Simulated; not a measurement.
# LaCo4B: what the fields show

Input file:

```
crystal:
  lattice:
    - [5.13955414, 0.0, 0.0]
    - [-2.56977707, 4.45098445, 0.0]
    - [0.0, 0.0, 6.85659079]
  atoms:
    - { symbol: B, position: [0.3333333333, 0.6666666667, 0.0] }
    - { symbol: B, position: [0.6666666667, 0.3333333333, 0.0] }
    - { symbol: Co, position: [0.3333333333, 0.6666666667, 0.5], spin: 1.85 }
    - { symbol: Co, position: [0.6666666667, 0.3333333333, 0.5], spin: 1.85 }
    - { symbol: Co, position: [0.5, 0.0, 0.789607], spin: 0.82 }
    - { symbol: Co, position: [0.0, 0.5, 0.789607], spin: 0.82 }
    - { symbol: Co, position: [0.5, 0.5, 0.789607], spin: 0.82 }
    - { symbol: Co, position: [0.5, 0.0, 0.210393], spin: 0.82 }
    - { symbol: Co, position: [0.0, 0.5, 0.210393], spin: 0.82 }
    - { symbol: Co, position: [0.5, 0.5, 0.210393], spin: 0.82 }
    - { symbol: La, position: [0.0, 0.0, 0.0], spin: -0.13 }
    - { symbol: La, position: [0.0, 0.0, 0.5], spin: -0.12 }
basis:
  ecutwfc: 420
kpoints:
  mp_grid: { grid: [9, 9, 6] }
hamiltonian:
  xc: pbe
scf:
  occupations: { method: gaussian, width: 0.05 }
  lower_state_search: "off"
output:
  forces: true
  stress: true
  eigenvalues: true
  populations: true
  write_density: true
  write_potential: true
  elf: true
  volumetric_format: npy
magnetization:
  spin_polarized: true
relax:
  adjacent_minimum: "off"
  f_tol: 0.005
  max_steps: 80
  cell: { stress_tol: 0.05 }
```

Run with:

```sh
dft run input.yaml --threads 8 --pin off --max-ram 14336MiB --backend cpu --events-out ev --progress --plain --runs-dir out
```

Below, planes, directions and counts refer to the conventional cell (a = 5.14 Å, b = 5.14 Å, c = 6.81 Å, α = 90.00°, β = 90.00°, γ = 120.00°).

The fields are those of the run's last geometry, not of the input's.

Space group P6/mmm; a structure from a database of computed crystals, not necessarily the ambient phase; spin-polarised.

Computed with an electronic-structure code, DFT PBE, scalar-relativistic, plane waves, PAW.

The density is the valence pseudo-density of a PAW calculation; it isn't the true density close to the nuclei.

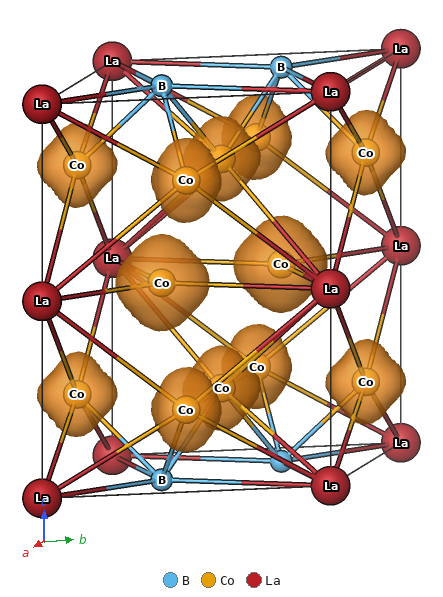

Figure 1. Isosurfaces of the magnetisation density (up minus down) at +0.15 (orange) and −0.15 e/Å³ (purple), seen slightly off an axis. Sticks mark near contacts.

Where is the spin, and how is it ordered?

The spin density sits on Co: +1.7 μB (×2) and +0.7 μB (×6) in one cell of 12 atoms, with smaller moments on other sites: La (up to −0.12 μB): parallel moments (a ferromagnetic arrangement) in this solution. The cell of the calculation (12 atoms) carries 6.8 μB of net spin moment. Only one sign reaches the isovalue.

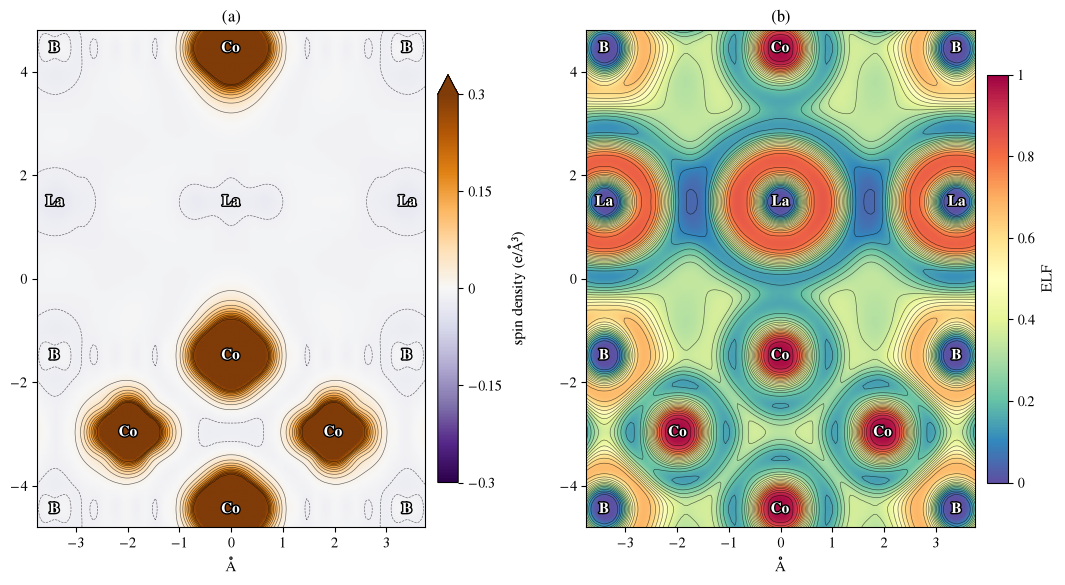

Figure 2. (a) magnetisation density (up minus down); (b) electron localisation function on the (110) plane of the conventional cell.

Interpret the plot.

Atoms in the plane: B, Co and La. Co–B (2.06 Å): the ELF peaks at about 0.65 in the valence shell of B, 0.7 Å from its nucleus, and is about 0.30 at the midpoint. La–Co (2.97 Å): the ELF is about 0.15 at the midpoint (no shared electron pair shows on this line). La–B (2.97 Å): the ELF peaks at about 0.60 in the valence shell of B, 0.8 Å from its nucleus, and drops to about 0.10 between the two atoms. The features right at Co and La lie inside the PAW spheres, where the map follows smoothed inner orbitals and isn't to be read closely.

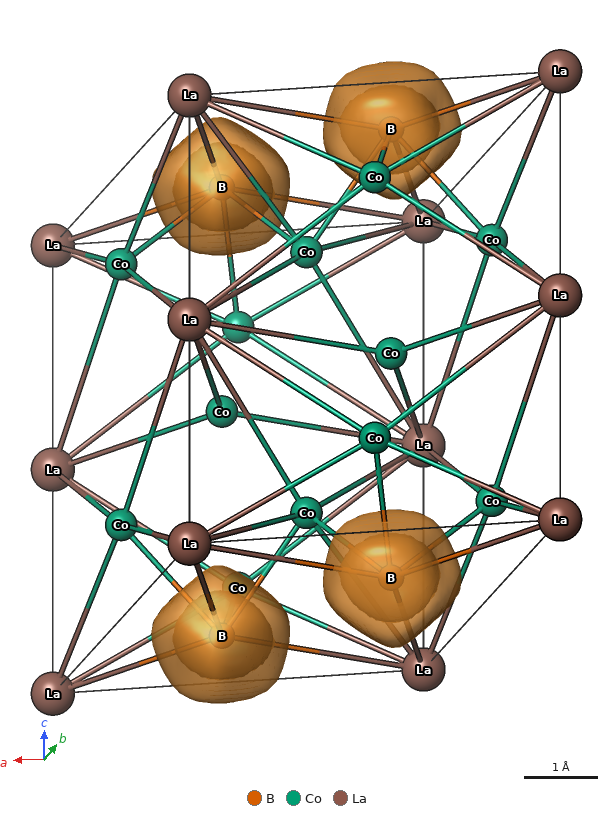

Figure 3. Isosurface of the ELF at 0.6 (orange), seen at an oblique angle. Only the valence region is drawn (cores and ρ < 0.01 e/Å³ removed). Sticks mark near contacts.

Identify the bonds, lone pairs and shells in this picture.

At this value the surface marks out two regions wrapped around B (the valence shell of each), counted in one cell of 12 atoms. Any copies at cell faces, edges or corners count once.


 La–Co (2.94 Å): the ELF is about 0.15 at the midpoint (no shared electron pair shows on this line).

Does the calculation give a band gap?

It has no gap at the Fermi level in this calculation.

Timing: the PBE cell relaxation behind this (12 atoms in its input) took 2.2 min on 8 threads of Arm Neoverse V1, with a peak memory of 1.8 GiB. The host was shared, so the time is rough. The program was a development build.
